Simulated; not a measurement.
# Single-point calculation of Ta₅N₆ (part 1 of 2)

System: Ta₅N₆ (slab, 22 atoms in the cell).
Method: DFT r2SCAN, scalar-relativistic, plane waves, PAW, no spin polarisation.

The structure derives from an entry of the Crystallography Open Database. It belongs to a series of runs on one base structure; here: vacuum: 22. Figures and captions count atoms from 1; the log counts them from 0 in places.

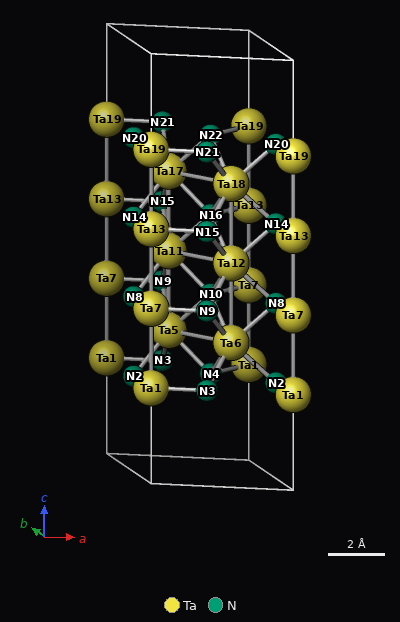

*The input geometry (ball-and-stick view of the cell of the calculation, with the vacuum cut short, seen slightly off an axis; atoms are numbered from 1 in the order of the input). An atom can appear more than once, as a periodic image.*

**Summary**

| quantity | value |
| --- | --- |
| outcome | converged |
| electrons treated | 190 |
| free energy | −104080.1388 eV |
| work function, top face | 5.34 eV |
| work function, bottom face | 5.34 eV |
| Fermi energy | 2.392 eV |
| gap on the k-point mesh | none (metallic) |
| work function (upper face) | 5.34 eV |
| largest force (length of the vector) | 5.521 eV/Å |
| hardware | 2 threads of AMD EPYC (Zen 5), 32 GiB of memory available, shared host |
| wall time | 43 s (CPU time 84 s) |
| peak memory | 2.9 GiB |

**Remarks**

The program warns: the exchange-correlation potential is rough where the density is thin. Spin–orbit coupling is left out, which matters for Ta.

**The input**
```yaml
crystal:
  lattice:
    - [5.199629825, 0.0, 0.0]
    - [-2.5998149125, 4.5030115188, 0.0]
    - [0.0, 0.0, 30.7310778219]
  atoms:
    - { symbol: Ta, position: [0.0, 0.0, 0.3579438399] }
    - { symbol: "N", position: [0.0, 0.3924063645, 0.3579438399] }
    - { symbol: "N", position: [0.3924063645, 0.0, 0.3579438399] }
    - { symbol: "N", position: [0.6075936355, 0.6075936355, 0.3579438399] }
    - { symbol: Ta, position: [0.3333333333, 0.6666666667, 0.4052958933] }
    - { symbol: Ta, position: [0.6666666667, 0.3333333333, 0.4052958933] }
    - { symbol: Ta, position: [0.0, 0.0, 0.4526479466] }
    - { symbol: "N", position: [0.0, 0.3924063645, 0.4526479466] }
    - { symbol: "N", position: [0.3924063645, 0.0, 0.4526479466] }
    - { symbol: "N", position: [0.6075936355, 0.6075936355, 0.4526479466] }
    - { symbol: Ta, position: [0.3333333333, 0.6666666667, 0.5] }
    - { symbol: Ta, position: [0.6666666667, 0.3333333333, 0.5] }
    - { symbol: Ta, position: [0.0, 0.0, 0.5473520534] }
    - { symbol: "N", position: [0.0, 0.3924063645, 0.5473520534] }
    - { symbol: "N", position: [0.3924063645, 0.0, 0.5473520534] }
    - { symbol: "N", position: [0.6075936355, 0.6075936355, 0.5473520534] }
    - { symbol: Ta, position: [0.3333333333, 0.6666666667, 0.5947041067] }
    - { symbol: Ta, position: [0.6666666667, 0.3333333333, 0.5947041067] }
    - { symbol: Ta, position: [0.0, 0.0, 0.6420561601] }
    - { symbol: "N", position: [0.0, 0.3924063645, 0.6420561601] }
    - { symbol: "N", position: [0.3924063645, 0.0, 0.6420561601] }
    - { symbol: "N", position: [0.6075936355, 0.6075936355, 0.6420561601] }
basis:
  ecutwfc: 500
kpoints:
  mp_grid: { grid: [9, 9, 1] }
hamiltonian:
  xc: r2scan
scf:
  occupations: { method: gaussian, width: 0.1 }
output:
  forces: true
  stress: true
  eigenvalues: true
  write_density: true
  write_potential: true
  elf: true
  volumetric_format: npy
efield:
  axis: 3
  dipole_correction: true
  ramp_width: 0.04
```

Command:
```bash
dft run input.yaml --threads 2 --pin off --max-ram 5120MiB --backend cpu --events-out ev --progress --plain --runs-dir out
```

**What the program printed**
```
Engine: dft, x86_64-unknown-linux-gnu
Pseudopotentials: kind: paw
Pseudopotential: Ta, paw, valence charge 13, recommended cutoff 500 eV (meta_gga), Ta.paw
Pseudopotential: N, paw, valence charge 5, recommended cutoff 500 eV (meta_gga), N.paw
Functional definition: r2SCAN
  parameter k0 = 0.174
  parameter k1 = 0.065
  parameter a1 = 4.9479
  exchange = r2scan_x(k0 = k0, k1 = k1, a1 = a1)
  correlation = r2scan_c
Crystal: 22 atoms, lattice volume = 719.537 Å³
Basis set: ecut = 500 eV, 18401 PW (Γ), exchange–correlation on 160×160×900 points (64 copies of the dense FFT grid, shifted against one another)
Bands: 117, of which v1, the nominal top of the filled ones, is band 95 counted from 1 (94 counted from 0)
Symmetry: 6 space group operations
k-points: 12 of 81 (time reversal used)
Non-local potential: Ta, projectors of the file, l = 0: 3, l = 1: 2, l = 2: 2, l = 3: 1
Non-local potential: N, projectors of the file, l = 0: 2, l = 1: 2, l = 2: 1
PAW form: soft (Blöchl's): semilocal exchange-correlation on the pseudo side does not see the compensation charge
PAW frozen core: Ta, regenerated for the run's functional (the file was generated under x = pbe(κ = 0.804, μ = 0.2195149727645171), c = pbe(β = 0.06672455060314922))
PAW frozen core: N, regenerated for the run's functional (the file was generated under x = pbe(κ = 0.804, μ = 0.2195149727645171), c = pbe(β = 0.06672455060314922))
PAW one-centre angular grid: Ta, 590 points (default); XC on 160 Gauss nodes
PAW one-centre angular grid: N, 302 points (default); XC on 160 Gauss nodes
Initial density: superposition of atomic densities (neutral atoms: chi_scale 0, normalization atom), corrected by the library's trained network
Initial wavefunctions: pseudopotential atomic-orbital guess
Functional: x = r2scan, c = r2scan; τ floored in thin density (d = 2e-4 eV/Å³)
SCF iter   1: F=—  HF=-104079.512413 eV  |F-HF|=—  |Δ(HF+E_count)|=         —  Δρ=7.63e-3  dr2=3.09e-1  dr2_τ=1.41e0  ethr=1.77e-3  p=0.000 e·Å  D=1.04e-13 V/Å  ΔV_dip=-0.00 eV  dr2_dipole=3.40e-7  V_vac-E_F(+/−)=5.52/5.52 eV  ⟨swp⟩=9.0  Hψ=7188  notcnv=0  defer=34
efield: sawtooth ramp at fractional position 0.9800 (placed from the atoms, in the widest stretch of the axis that holds none; the zero of the levels goes with the place), width 0.0400; the density the first Hamiltonian is built on has a dipole p = 0.000 e·Å; the dipole correction subtracts the counter field D = 1.04e-13 V/Å, which shifts the + side's vacuum level by -0.00 eV against the − side's; the planar-averaged density in the ramp window peaks in size at 2.0e-6 e/Å³
preconditioner: auto → LDOS  [metal: Δε(μ)=0.065 eV  Ē_g=9.347 eV  σ=0.100 eV  W_gap=0.35  n_scr=122 (ndim 8)  ℏωp=14.5 eV  f_vac=0.610  D(μ)=4.82/eV (n_scr^D=10)  β→1.0]
SCF iter   2: F=—  HF=-104080.168802 eV  |F-HF|=—  |Δ(HF+E_count)|=   6.56e-1  Δρ=3.67e-3  dr2=1.85e-1  dr2_τ=1.91e-2  ethr=1.63e-4  p=-0.000 e·Å  D=-1.77e-5 V/Å  ΔV_dip=0.00 eV  dr2_dipole=7.69e-7  V_vac-E_F(+/−)=5.25/5.25 eV  ⟨swp⟩=2.8  Hψ=2852  notcnv=0  defer=165
SCF iter   3: F=—  HF=-104080.142575 eV  |F-HF|=—  |Δ(HF+E_count)|=   2.62e-2  Δρ=1.63e-3  dr2=3.27e-2  dr2_τ=3.45e-3  ethr=9.71e-5  p=0.000 e·Å  D=1.44e-7 V/Å  ΔV_dip=-0.00 eV  dr2_dipole=3.84e-9  V_vac-E_F(+/−)=5.32/5.32 eV  ⟨swp⟩=2.0  Hψ=2065  notcnv=0  defer=165
SCF iter   4: F=—  HF=-104080.139148 eV  |F-HF|=—  |Δ(HF+E_count)|=   3.43e-3  Δρ=4.41e-4  dr2=2.72e-3  dr2_τ=4.50e-4  ethr=1.72e-5  p=0.000 e·Å  D=2.12e-7 V/Å  ΔV_dip=-0.00 eV  dr2_dipole=5.16e-9  V_vac-E_F(+/−)=5.37/5.37 eV  ⟨swp⟩=2.8  Hψ=2085  notcnv=0  defer=165
SCF iter   5: F=—  HF=-104080.138895 eV  |F-HF|=—  |Δ(HF+E_count)|=   2.53e-4  Δρ=9.61e-5  dr2=5.14e-5  dr2_τ=1.30e-5  ethr=1.43e-6  p=0.000 e·Å  D=2.98e-7 V/Å  ΔV_dip=-0.00 eV  dr2_dipole=7.50e-11  V_vac-E_F(+/−)=5.34/5.34 eV  ⟨swp⟩=2.7  Hψ=2105  notcnv=0  defer=165
SCF iter   6: F=—  HF=-104080.138833 eV  |F-HF|=—  |Δ(HF+E_count)|=   6.22e-5  Δρ=3.74e-5  dr2=1.18e-5  dr2_τ=1.38e-6  ethr=2.70e-8  p=0.000 e·Å  D=1.11e-7 V/Å  ΔV_dip=-0.00 eV  dr2_dipole=6.17e-12  V_vac-E_F(+/−)=5.34/5.34 eV  ⟨swp⟩=3.1  Hψ=2851  notcnv=0  defer=165
SCF iter   7: F=—  HF=-104080.138836 eV  |F-HF|=—  |Δ(HF+E_count)|=   2.93e-6  Δρ=1.41e-5  dr2=1.51e-6  dr2_τ=1.72e-7  ethr=6.22e-9  p=-0.000 e·Å  D=-2.41e-8 V/Å  ΔV_dip=0.00 eV  dr2_dipole=9.62e-12  V_vac-E_F(+/−)=5.34/5.34 eV  ⟨swp⟩=2.4  Hψ=2094  notcnv=0  defer=165
SCF iter   8: F=—  HF=-104080.138836 eV  |F-HF|=—  |Δ(HF+E_count)|=   5.85e-7  Δρ=5.90e-6  dr2=2.89e-7  dr2_τ=4.83e-8  ethr=7.95e-10  p=0.000 e·Å  D=3.36e-8 V/Å  ΔV_dip=-0.00 eV  dr2_dipole=1.24e-12  V_vac-E_F(+/−)=5.34/5.34 eV  ⟨swp⟩=2.4  Hψ=2191  notcnv=0  defer=165
SCF iter   9: F=-104080.138836 eV  HF=-104080.138836 eV  |F-HF|=1.35e-8  |Δ(HF+E_count)|=   4.42e-9  Δρ=1.52e-6  dr2=1.72e-8  dr2_τ=1.27e-9  ethr=5.26e-11  p=0.000 e·Å  D=2.67e-9 V/Å  ΔV_dip=-0.00 eV  dr2_dipole=2.64e-13  V_vac-E_F(+/−)=5.34/5.34 eV  ⟨swp⟩=25.0  Hψ=13856  notcnv=0
SCF 1 converged in 9 iterations: F = -104080.138836 eV  dr2 = 1.72e-8
  greatest PAW one-centre occupation: 0.998 electrons in one spin orbital (limit 2), on the Ta atom at site 6 (counted from 0), in its partial waves of l = 0
WARN: The output density's exchange-correlation potential varies sharply where the density is thin. Do not read a vacuum level from v_tot or v_xc, or from such a field of the output density. On a cell that repeats whose density bears no net charge and no dipole along the vacuum's axis use v_es (v_loc + v_h of the components); under efield.dipole_correction with no amplitude use v_es + v_field, which holds any external_charges[].barrier, or the levels of the report's work_function block, which leave it out; under a non-zero efield.amplitude the vacuum is tilted and has no level; on a cell that repeats and bears such a dipole with no correction it is tilted too, and efield.dipole_correction with no amplitude gives each side of its ramp a level where efield: is served; in a cell that repeats whose density bears a net charge (total_charge, or a fill off its count) it is curved and has none; of a slab under crystal.periodic whose density bears no net charge use v_es, which has a level on each side, short of where the two are joined; of another it falls or rises all the way out and has none; of a slab beside external_charges read slab_vacuum_level instead, which it has where they leave it neutral. The grid or the basis barely resolves most such structure, and the values can differ between equally converged runs; as a rule a tighter scf.convergence.dr2_threshold does not remove it. Where the density itself ripples (under the LDA too) a higher basis.ecutwfc lessens it. The files hold the spikes' plane waves up to the density's cutoff. Files: v_tot_of_output_density and the like, and their columns of v_z.tsv (output.write_potential); v_xc_of_output_density and the like, and their columns of v_comp_z.tsv (output.write_potential_components). Measured: with its Gaussian average of σ = 0.25 Å subtracted twice, the exchange-correlation potential is over 0.1 eV at 47068 of the grid points where the equally averaged density (valence and model cores) is under 1e-3 e/Å³, and 0.721 eV at the most among them, at an averaged density of 2.5e-9 e/Å³. The input density's (outcome.potential() and, of a run that writes arrays, v_tot and v_xc) is over 0.1 eV, so measured, at 330 points of its own thin density, 0.350 eV at the most. See output.write_potential in the manual, Limitations
SCF converged after 9 iterations
Free energy (F): -104080.138836 eV
Harris-Foulkes:  -104080.138836 eV  (|F-HF|=1.35e-8)
Internal energy: -104080.114011 eV  (E = F + TS)
E sigma→0 (E₀):  -104080.126424 eV
Entropy (-TS):   -0.024825 eV (-1.128 meV/atom)
Fermi energy:    2.391972 eV
Dipole field:    D = 0.000000 V/Å  (p = 0.000001 e·Å, saw-weighted, corrected)
Work function:   Φ+ = 5.3428 eV   Φ− = 5.3429 eV
Levels:          The Fermi level and band energies are counted from a zero that moves with the ramp; work functions are not
--- Per-component energies (eV) ---
  E_band       = -3800.491284
  E_kinetic    = 5225.272892
  E_local      = -325225.819444  (includes V_loc(G=0)·N_el)
  E_nonlocal   = 687.735456
  E_hartree    = 160004.705391
  E_xc         = -2757.562564
  E_vxc        = -3229.569850  (∫ρ·V_xc dr)
  E_paw        = -85773.305487  (= ΣΔE_a)
  E_vpaw       = -1437.115348  (= ΣTr[D̂ρ^β])
  E_aug_tail   = 0.001042  (compensation charges beyond the density's cutoff)
  E_vtau       = 169.576059  (kinetic-family band-sum trace: ∫τ·v_τ [+ j·A + Jᵃ·Aᵃ] dr)
  E_efield     = 0.000000  (sawtooth field / dipole correction)
  E_vefield    = 0.000000  (∫n·V_field dr)
  E_ewald      = 143766.776281
  E_core_change = -7.917578  (= ΣΔE_core)
  E_smearing   = -0.024825  (= −TS)
  E_closure    = -0.000000  (closes the sum)
  Σ components = -104080.138836   (vs F -104080.138836, Δ=0.00e0)
```
